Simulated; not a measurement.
A series of calculations on MgSc

**1. Relaxation**

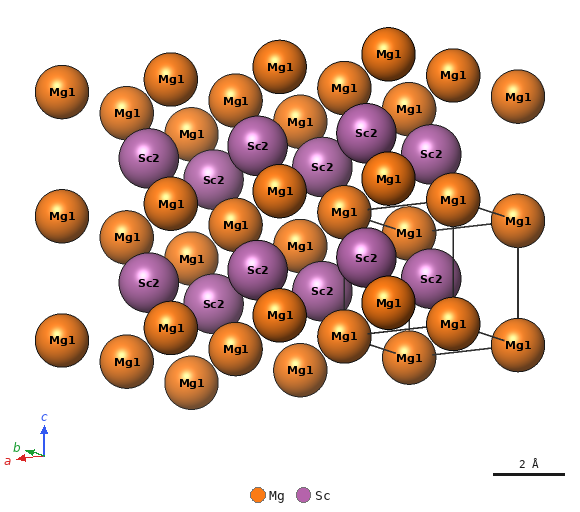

This is the input geometry for a relaxation of a crystal of MgSc (set up in Pm-3m). The picture is a spheres-only view of the cell of the calculation, repeated 3 × 2 × 2 with one cell outlined, seen from a free direction.

The calculation used an electronic-structure code, DFT PBEsol, scalar-relativistic, plane waves, PAW.

Input
```yaml
crystal:
  lattice:
    - [3.59645124, 0.0, 0.0]
    - [0.0, 3.59645124, 0.0]
    - [0.0, 0.0, 3.59645124]
  atoms:
    - { symbol: Mg, position: [0.0, 0.0, 0.0] }
    - { symbol: Sc, position: [0.5, 0.5, 0.5] }
basis:
  ecutwfc: 420
kpoints:
  mp_grid: { grid: [12, 12, 12] }
hamiltonian:
  xc: pbesol
scf:
  occupations: { method: gaussian, width: 0.1 }
output:
  forces: true
  stress: true
  eigenvalues: true
relax:
  adjacent_minimum: "off"
  f_tol: 0.005
  max_steps: 80
  cell: { stress_tol: 0.05 }
```

Q: Predict the outcome.

A: The energy falls by 2.8 meV per atom in 2 accepted moves (3 points after the start). All forces vanish by symmetry, so only the cell relaxes. Pressure: −1.38 GPa at the start and −0.01 GPa at the end. The SCF was repeated once at an unchanged geometry on a basis and grid sized afresh for the cell, which shifted the energy by less than 0.05 meV per atom at most. No atom moves by more than 0.005 Å relative to the cell. The volume changes by −2.8 %, with a = b = c 3.596 → 3.563 Å (−0.9 %). Near-neighbour distances that change, for instance: Mg1–Sc2 3.115 → 3.086 Å. The space group stays Pm-3m (No. 221). The run took roughly 13 core-seconds on a shared host.

Step by step:

```
step  E − E(0), meV/atom  pressure, GPa  volume, Å³/atom                      note
   0                0.00          -1.38           23.259                          
   1               -2.82           0.16           22.546                          
   2               -2.85          -0.01           22.618                          
   3               -2.82          -0.01           22.618  same geometry, new basis
```

The end point in the same view:

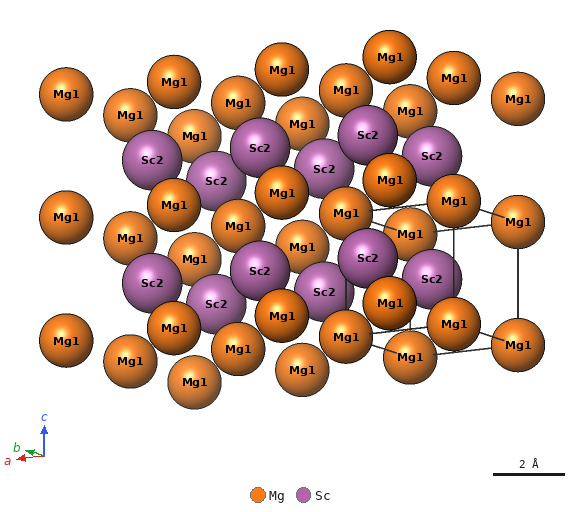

**2. Relaxation**

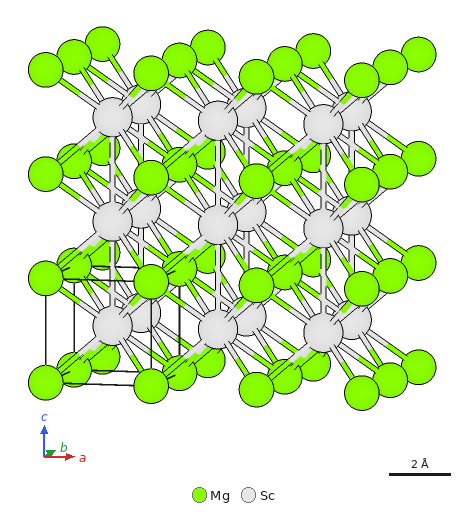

A crystal of MgSc (set up in P4/mmm), before the relaxation. The picture is a ball-and-stick view of the cell of the calculation, repeated 3 × 2 × 3 with one cell outlined, seen from a free direction.

Case: uniaxial strain along c of -3.0 %; a, b and atoms relaxed.

These are results of an electronic-structure code, DFT PBEsol, scalar-relativistic, plane waves, PAW, not measurements.

Input file:
```yaml
crystal:
  lattice:
    - [3.5898458065, 0.0, 0.0]
    - [0.0, 3.5898458065, 0.0]
    - [0.0, 0.0, 3.4562287169]
  atoms:
    - { symbol: Mg, position: [0.0, 0.0, 0.0] }
    - { symbol: Sc, position: [0.5, 0.5, 0.5] }
basis:
  ecutwfc: 420
kpoints:
  mp_grid: { grid: [12, 12, 12] }
hamiltonian:
  xc: pbesol
scf:
  occupations: { method: gaussian, width: 0.1 }
output:
  forces: true
  stress: true
  eigenvalues: true
relax:
  adjacent_minimum: "off"
  f_tol: 0.008
  max_steps: 40
  cell: { stress_tol: 0.05, fix: [c, angles] }
```

### Predict the outcome.

No atom moves by more than 0.005 Å relative to the cell. The drawn cell changes as follows: a = b 3.590 → 3.605 Å (+0.4 %), c unchanged at 3.456 Å; the volume changes by +0.9 %. Some distances before and after: Mg1–Sc2 3.071 → 3.080 Å. After 1 accepted move (2 points after the start) the energy has fallen by 0.3 meV per atom. All forces vanish by symmetry, so only the cell relaxes. Pressure: 0.83 GPa at the start and 0.37 GPa at the end. The SCF was repeated once at an unchanged geometry on a basis and grid sized afresh for the cell, which shifted the energy by less than 0.05 meV per atom at most. The run took of the order of 20 core-seconds on a shared host.

**3. Series**

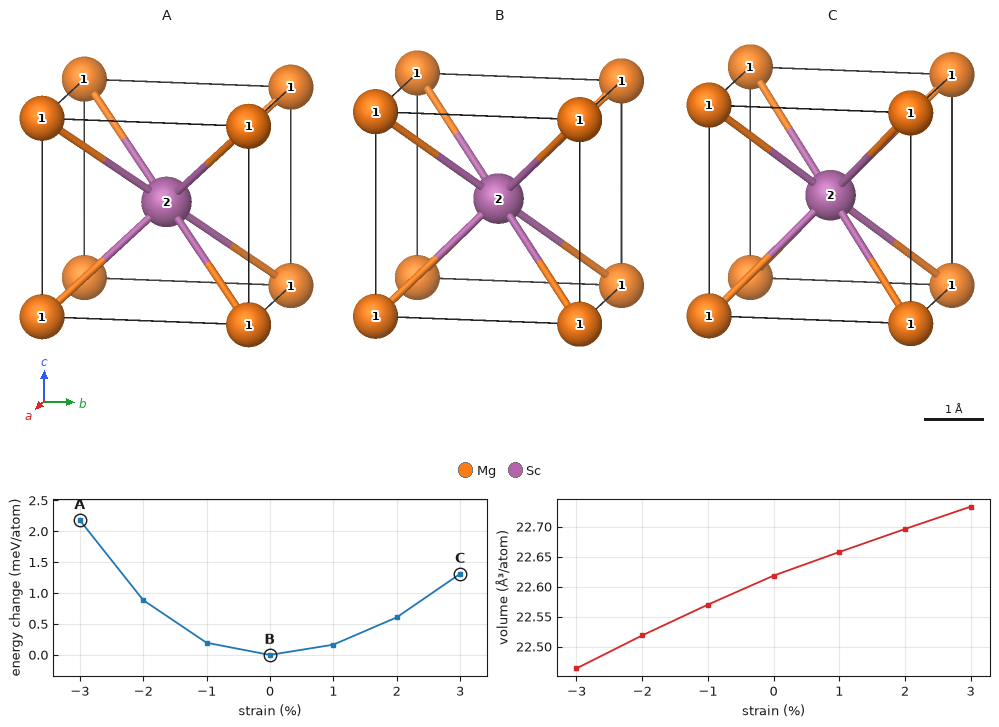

Members of a series of calculations on solid MgSc (set up in Pm-3m), marked on the first curve. The picture is a ball-and-stick view of the cell of the calculation, seen slightly off an axis.

All numbers below come from an electronic-structure code, DFT PBEsol, scalar-relativistic, plane waves, PAW. Set-up: plane-wave cutoff 420 eV; k-point mesh 12 × 12 × 12; occupations gaussian; smearing width 0.1 eV; no spin polarisation.

> Which kind of strain is it, and how does the structure respond?

Uniaxial strain along c; a, b and atoms relaxed. A (strain −3.0 %): energy change 2.2 meV/atom, volume 22.46 Å³ per atom. B (strain 0.0 %): energy change 0.0 meV/atom, volume 22.62 Å³ per atom. C (strain 3.0 %): energy change 1.3 meV/atom, volume 22.73 Å³ per atom. The rest compares A with C. The drawn cell changes as follows: a = b 3.605 → 3.520 Å (−2.4 %), c 3.456 → 3.670 Å (+6.2 %); the volume changes by +1.2 %. Some distances before and after: Sc–Sc 3.456 → 3.670 Å, Sc–Sc 3.605 → 3.520 Å, Mg–Sc 3.080 → 3.092 Å.
